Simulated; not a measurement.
# W (Pbcm): settings compared

Aim: see how the results for W move with the level of theory and the settings. Levels: r2SCAN, PBEsol. Tasks: single point, equation of state, band structure.

Program: an electronic-structure code. These are calculated values, not measurements. Logs are shortened: lines on timing, memory, paths and dates and some standing lists are left out, and cuts for length are marked.

## Step 1: The structure

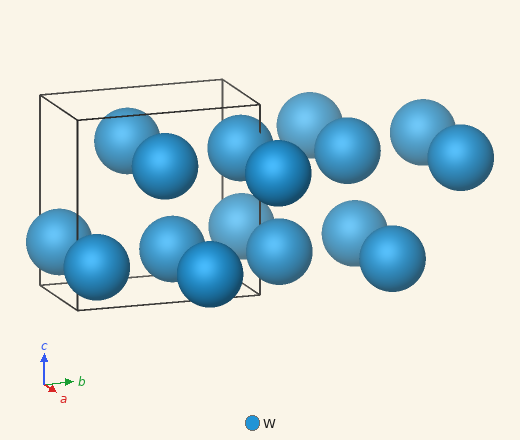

The structure, seen slightly off an axis (tungsten blue).

This isn't the form of W at room conditions, which is bcc.

## Step 2: Single point, r2SCAN, 15.81 Å³/atom (volume scaled by 0.94)

input.yaml

```yaml
crystal:
  lattice:
    - [2.7523058654, 0.0, 0.0]
    - [0.0, 4.7645794866, 0.0]
    - [0.0, 0.0, 4.8231832256]
  atoms:
    - { symbol: W, position: [0.793172, 0.936843, 0.75] }
    - { symbol: W, position: [0.206828, 0.436843, 0.75] }
    - { symbol: W, position: [0.206828, 0.063157, 0.25] }
    - { symbol: W, position: [0.793172, 0.563157, 0.25] }
hamiltonian:
  xc: r2scan
  pseudopotentials: { kind: paw }
kpoints:
  mp_grid: { grid: [9, 6, 6] }
scf:
  occupations: { method: fermi_dirac, width: 0.05 }
output:
  forces: true
  stress: true
  eigenvalues: true
```

Potentials or basis: built-in PAW.

Started as:

```bash
$ dft run input.yaml --threads 2 --pin off --max-ram 5632MiB --backend cpu --events-out ev --progress --plain --runs-dir out
```

The log of the run:

```text
Warning: RAYON_NUM_THREADS=2 ignored (pool sized by the plan → 2); use --threads N
Engine: dft, aarch64-unknown-linux-gnu
Pseudopotentials: kind: paw
Pseudopotential: W, paw, valence charge 14, recommended cutoff 500 eV (meta_gga), W.paw
Functional definition: r2SCAN
  parameter k0 = 0.174
  parameter k1 = 0.065
  parameter a1 = 4.9479
  exchange = r2scan_x(k0 = k0, k1 = k1, a1 = a1)
  correlation = r2scan_c
Crystal: 4 atoms, lattice volume = 63.249 Å³
Basis set: ecut = 500 eV, 1571 PW (Γ), exchange–correlation on 96×144×144 points (64 copies of the dense FFT grid, shifted against one another)
Bands: 34, of which v1, the nominal top of the filled ones, is band 28 counted from 1 (27 counted from 0)
Symmetry: 8 space group operations
Space group: Pbcm (ITA 57), of the structure as read, at distance tolerance 4.0e-5 Å
k-points: 80 of 324
Non-local potential: W, projectors of the file, l = 0: 3, l = 1: 2, l = 2: 2, l = 3: 1
PAW form: soft (Blöchl's): semilocal exchange-correlation on the pseudo side does not see the compensation charge
PAW frozen core: W, regenerated for the run's functional (the file was generated under x = pbe(κ = 0.804, μ = 0.2195149727645171), c = pbe(β = 0.06672455060314922))
PAW one-centre angular grid: W, 590 points (default); XC on 160 Gauss nodes
Initial density: superposition of atomic densities (neutral atoms: chi_scale 0, normalization atom), corrected by the library's trained network
Initial wavefunctions: pseudopotential atomic-orbital guess
Functional: x = r2scan, c = r2scan; τ floored in thin density (d = 2e-4 eV/Å³)
SCF iter   1: F=—  HF=-41586.798451 eV  |F-HF|=—  |Δ(HF+E_count)|=         —  Δρ=1.05e-2  dr2=4.34e-2  dr2_τ=2.11e-1  ethr=1.77e-3  ⟨swp⟩=5.4  Hψ=10948  notcnv=0
preconditioner: auto → Kerker (q_TF=auto, 2.673 Å⁻¹)  [metal: Δε(μ)=0.028 eV  Ē_g=5.185 eV  σ=0.050 eV  W_gap=0.14  n_scr=22 (ndim 8)  ℏωp=22.9 eV  f_vac=0.000  D(μ)=2.99/eV (n_scr^D=26)]
SCF iter   2: F=—  HF=-41586.874596 eV  |F-HF|=—  |Δ(HF+E_count)|=   7.61e-2  Δρ=6.81e-3  dr2=1.76e-2  dr2_τ=7.84e-4  ethr=7.75e-5  ⟨swp⟩=2.0  Hψ=4783  notcnv=0  defer=15
SCF iter   3: F=—  HF=-41586.876774 eV  |F-HF|=—  |Δ(HF+E_count)|=   2.18e-3  Δρ=8.79e-4  dr2=2.91e-4  dr2_τ=6.33e-5  ethr=3.14e-5  ⟨swp⟩=2.0  Hψ=4052  notcnv=0  defer=15
SCF iter   4: F=—  HF=-41586.876880 eV  |F-HF|=—  |Δ(HF+E_count)|=   1.06e-4  Δρ=2.93e-4  dr2=4.18e-5  dr2_τ=2.90e-6  ethr=5.20e-7  ⟨swp⟩=2.7  Hψ=3834  notcnv=0  defer=15
SCF iter   5: F=—  HF=-41586.876886 eV  |F-HF|=—  |Δ(HF+E_count)|=   6.70e-6  Δρ=5.34e-5  dr2=9.88e-7  dr2_τ=1.62e-7  ethr=7.47e-8  ⟨swp⟩=2.5  Hψ=3845  notcnv=0  defer=15
SCF iter   6: F=-41586.876888 eV  HF=-41586.876887 eV  |F-HF|=6.20e-8  |Δ(HF+E_count)|=   1.04e-6  Δρ=1.57e-5  dr2=6.16e-8  dr2_τ=1.94e-8  ethr=1.79e-10  ⟨swp⟩=6.7  Hψ=12149  notcnv=0
SCF 1 converged in 6 iterations: F = -41586.876888 eV  dr2 = 6.16e-8
SCF converged after 6 iterations
Free energy (F): -41586.876888 eV
Harris-Foulkes:  -41586.876887 eV  (|F-HF|=6.20e-8)
Internal energy: -41586.852860 eV  (E = F + TS)
E sigma→0 (E₀):  -41586.864874 eV
Entropy (-TS):   -0.024027 eV (-6.007 meV/atom)
Fermi energy:    22.264631 eV
--- Per-component energies (eV) ---
  E_band       = -374.865279
  E_kinetic    = 1808.886865
  E_local      = -2430.114814  (includes V_loc(G=0)·N_el)
  E_nonlocal   = 7.347092
  E_hartree    = 880.104557
  E_xc         = -997.228706
  E_vxc        = -1041.537970  (∫ρ·V_xc dr)
  E_paw        = -34373.587852  (= ΣΔE_a)
  E_vpaw       = -533.685511  (= ΣTr[D̂ρ^β])
  E_aug_tail   = -0.000197  (compensation charges beyond the density's cutoff)
  E_vtau       = 54.031815  (kinetic-family band-sum trace: ∫τ·v_τ [+ j·A + Jᵃ·Aᵃ] dr)
  E_ewald      = -6479.908011
  E_core_change = -2.351795  (= ΣΔE_core)
  E_smearing   = -0.024027  (= −TS)
  E_closure    = -0.000000  (closes the sum)
  Σ components = -41586.876888   (vs F -41586.876888, Δ=0.00e0)
--- Forces (eV/Å), atoms counted from 1 ---
  atom   1  W     -0.21278324     0.14020023     0.00000000
  atom   2  W      0.21278324     0.14020023     0.00000000
  atom   3  W      0.21278324    -0.14020023     0.00000000
  atom   4  W     -0.21278324    -0.14020023     0.00000000
  max |Σ_I F_I| component: 5.55e-17 eV/Å
--- Stress (GPa, compression-positive) ---
       12.883382       0.000000       0.000000
        0.000000      10.945197       0.000000
        0.000000       0.000000      11.265958
  P = ⅓ Tr σ = 11.6982 GPa (116.982 kbar)
--- Band table (eV; the first three rows and the last of 80) ---
  k-point 0: bands = ["-53.3791", "-53.2661", "-53.2197", "-53.1497", "-17.7602", "-17.6782", "-17.5509", "-17.2116", "-16.6555", "-16.4729", "-16.4382", "-16.4175", "-16.3503", "-16.2606", "-16.2095", "-16.2026", "12.4432", "15.8760", "16.5271", "16.8146", "16.8590", "20.0981", "21.4946", "21.5254", "21.7080", "21.7762", "21.8674", "21.8863", "21.8959", "22.0744", "22.8651", "24.0499", "25.1198", "26.1721"]
  k-point 1: bands = ["-53.3716", "-53.2738", "-53.2150", "-53.1544", "-17.7690", "-17.6008", "-17.5793", "-17.1413", "-16.6553", "-16.5167", "-16.4947", "-16.4511", "-16.3315", "-16.2561", "-16.2129", "-16.2106", "12.7394", "15.7936", "16.1554", "16.9241", "17.5309", "19.9695", "19.9978", "21.2951", "21.5078", "21.6112", "21.6586", "21.8516", "22.2972", "22.7451", "23.4364", "24.3400", "25.3266", "26.2399"]
  k-point 2: bands = ["-53.3511", "-53.2946", "-53.2023", "-53.1673", "-17.7653", "-17.6484", "-17.3862", "-16.9765", "-16.7849", "-16.6273", "-16.5678", "-16.4860", "-16.2982", "-16.2464", "-16.2326", "-16.2220", "13.5461", "15.4245", "16.1541", "16.9683", "18.2361", "18.7181", "19.7917", "20.3131", "21.3191", "21.4323", "21.7923", "21.9079", "22.4708", "23.0917", "24.1635", "25.0794", "25.6411", "25.8024"]
  k-point 79: bands = ["-53.1935", "-53.1935", "-53.1935", "-53.1935", "-17.6689", "-17.6689", "-17.6689", "-17.6689", "-16.7648", "-16.7648", "-16.7648", "-16.7648", "-16.5568", "-16.5568", "-16.5568", "-16.5568", "16.2869", "16.2869", "16.2869", "16.2869", "18.4669", "18.4669", "18.4669", "18.4669", "22.8686", "22.8686", "22.8686", "22.8686", "24.6469", "24.6469", "24.6469", "24.6469", "27.4235", "27.4235"]
```

It took 9.7 s on 2 threads of Arm Neoverse V1, shared host; peak memory 0.56 GiB.

What came out:

| Property | Result |
| --- | --- |
| Free energy | -41586.8769 eV |
| Pressure | 11.7 GPa |
| Largest force | 0.255 eV/Å |
| Band gap on the k mesh | none (metal or under the smearing width) |

## Step 3: Single point, r2SCAN, 16.15 Å³/atom (volume scaled by 0.96)

input.yaml, as its differences from that of step 2:

```diff
@@ -2,5 +2,5 @@
   lattice:
-    - [2.7523058654, 0.0, 0.0]
-    - [0.0, 4.7645794866, 0.0]
-    - [0.0, 0.0, 4.8231832256]
+    - [2.7716889397, 0.0, 0.0]
+    - [0.0, 4.7981339688, 0.0]
+    - [0.0, 0.0, 4.8571504237]
   atoms:
```

Potentials or basis: built-in PAW.

Started as:

```bash
$ dft run input.yaml --threads 2 --pin off --max-ram 5632MiB --backend cpu --events-out ev --progress --plain --runs-dir out
```

Run time: 9.8 s. Hardware: 2 threads of Arm Neoverse V1, shared host; peak memory 0.55 GiB.

Results (log left out):

```
Free energy            : -41586.9457 eV
Pressure               : 4.8 GPa
Largest force          : 0.186 eV/Å
Band gap on the k mesh : none (metal or under the smearing width)
```

## Step 4: Single point, r2SCAN, 16.49 Å³/atom (volume scaled by 0.98)

input.yaml, as its differences from that of step 3:

```diff
@@ -2,5 +2,5 @@
   lattice:
-    - [2.7716889397, 0.0, 0.0]
-    - [0.0, 4.7981339688, 0.0]
-    - [0.0, 0.0, 4.8571504237]
+    - [2.7908046399, 0.0, 0.0]
+    - [0.0, 4.8312255936, 0.0]
+    - [0.0, 0.0, 4.8906490714]
   atoms:
```

Started as:

```bash
$ dft run input.yaml --threads 2 --pin off --max-ram 5632MiB --backend cpu --events-out ev --progress --plain --runs-dir out
```

It took 11 s on 2 threads of Arm Neoverse V1, shared host; peak memory 0.55 GiB.

Results (log left out):

| Quantity | Value |
| --- | --- |
| Free energy | -41586.9596 eV |
| Pressure | -1.4 GPa |
| Largest force | 0.146 eV/Å |
| Band gap on the k mesh | none (metal or under the smearing width) |

## Step 5: Single point, r2SCAN, 16.82 Å³/atom

input.yaml, as its differences from that of step 4:

```diff
@@ -2,5 +2,5 @@
   lattice:
-    - [2.7908046399, 0.0, 0.0]
-    - [0.0, 4.8312255936, 0.0]
-    - [0.0, 0.0, 4.8906490714]
+    - [2.809662, 0.0, 0.0]
+    - [0.0, 4.86387, 0.0]
+    - [0.0, 0.0, 4.923695]
   atoms:
@@ -21 +21,5 @@
   eigenvalues: true
+  write_density: true
+  write_potential: true
+  elf: true
+  volumetric_format: npy
```

Started as:

```bash
$ dft run input.yaml --threads 2 --pin off --max-ram 5632MiB --backend cpu --events-out ev --progress --plain --runs-dir out
```

Run time: 13 s. Hardware: 2 threads of Arm Neoverse V1, shared host; peak memory 0.56 GiB.

The run converged. Its results:

- Free energy: -41586.9239 eV
- Pressure: -7.0 GPa
- Largest force: 0.150 eV/Å
- Band gap on the k mesh: none (metal or under the smearing width)

## Step 6: Single point, r2SCAN, 17.16 Å³/atom (volume scaled by 1.02)

input.yaml, as its differences from that of step 5:

```diff
@@ -2,5 +2,5 @@
   lattice:
-    - [2.809662, 0.0, 0.0]
-    - [0.0, 4.86387, 0.0]
-    - [0.0, 0.0, 4.923695]
+    - [2.8282695754, 0.0, 0.0]
+    - [0.0, 4.8960819983, 0.0]
+    - [0.0, 0.0, 4.9563032019]
   atoms:
```

Potentials or basis: built-in PAW.

Started as:

```bash
$ dft run input.yaml --threads 2 --pin off --max-ram 5632MiB --backend cpu --events-out ev --progress --plain --runs-dir out
```

Wall time 14 s (2 threads of Arm Neoverse V1, shared host); peak memory 0.59 GiB.

Results (log left out):

```yaml
Free_energy: -41586.8436 eV
Pressure: -12.0 GPa
Largest_force: 0.189 eV/Å
Band_gap_on_the_k_mesh: none (metal or under the smearing width)
```

## Step 7: Single point, r2SCAN, 17.49 Å³/atom (volume scaled by 1.04)

input.yaml, as its differences from that of step 6:

```diff
@@ -2,5 +2,5 @@
   lattice:
-    - [2.8282695754, 0.0, 0.0]
-    - [0.0, 4.8960819983, 0.0]
-    - [0.0, 0.0, 4.9563032019]
+    - [2.8466354769, 0.0, 0.0]
+    - [0.0, 4.9278756295, 0.0]
+    - [0.0, 0.0, 4.9884878908]
   atoms:
```

Started as:

```bash
$ dft run input.yaml --threads 2 --pin off --max-ram 5632MiB --backend cpu --events-out ev --progress --plain --runs-dir out
```

It took 14 s on 2 threads of Arm Neoverse V1, shared host; peak memory 0.59 GiB.

It converged, with:

| Property | Result |
| --- | --- |
| Free energy | -41586.7232 eV |
| Pressure | -16.6 GPa |
| Largest force | 0.246 eV/Å |
| Band gap on the k mesh | none (metal or under the smearing width) |

## Step 8: Single point, r2SCAN, 17.83 Å³/atom (volume scaled by 1.06)

input.yaml, as its differences from that of step 7:

```diff
@@ -2,5 +2,5 @@
   lattice:
-    - [2.8466354769, 0.0, 0.0]
-    - [0.0, 4.9278756295, 0.0]
-    - [0.0, 0.0, 4.9884878908]
+    - [2.8647674019, 0.0, 0.0]
+    - [0.0, 4.9592642186, 0.0]
+    - [0.0, 0.0, 5.0202625557]
   atoms:
@@ -21,5 +21 @@
   eigenvalues: true
-  write_density: true
-  write_potential: true
-  elf: true
-  volumetric_format: npy
```

Started as:

```bash
$ dft run input.yaml --threads 2 --pin off --max-ram 5632MiB --backend cpu --events-out ev --progress --plain --runs-dir out
```

Wall time 12 s (2 threads of Arm Neoverse V1, shared host); peak memory 0.6 GiB.

Results (log left out):

| Item | Value |
| --- | --- |
| Free energy | -41586.5669 eV |
| Pressure | -20.6 GPa |
| Largest force | 0.310 eV/Å |
| Band gap on the k mesh | none (metal or under the smearing width) |

## Step 9: Equation of state, r2SCAN

Potentials or basis: built-in PAW.

No new run: the results of the series are fitted here.

Results:

| Item | Value |
| --- | --- |
| Equilibrium volume | 16.41 Å³/atom |
| Bulk modulus at fixed shape and positions | 294 GPa |
| Pressure derivative of the bulk modulus | 4.2 |

Energy against volume, from the lowest point:
```csv
volume (Å³/atom),energy (meV/atom)
15.812,20.67
16.149,3.46
16.485,0.00
16.822,8.92
17.158,28.99
17.494,59.09
17.831,98.17
```

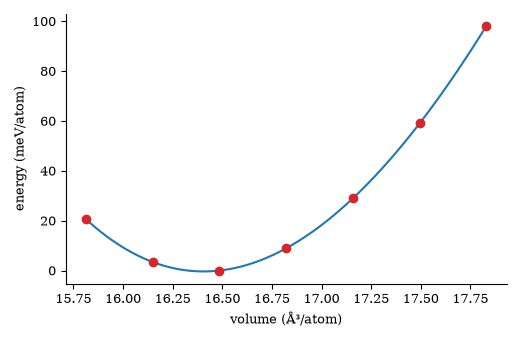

The points and the Birch-Murnaghan fit.

Caveat: the cell was scaled at fixed shape and fractional positions, which overstates the stiffness of a crystal with free parameters, most of all of layers and chains; the PAW data sets were made with another functional, which shifts forces and pressure a little. The run has no spin-orbit coupling, so splittings on W are missing.

(Part 1 of 2 ends here.)
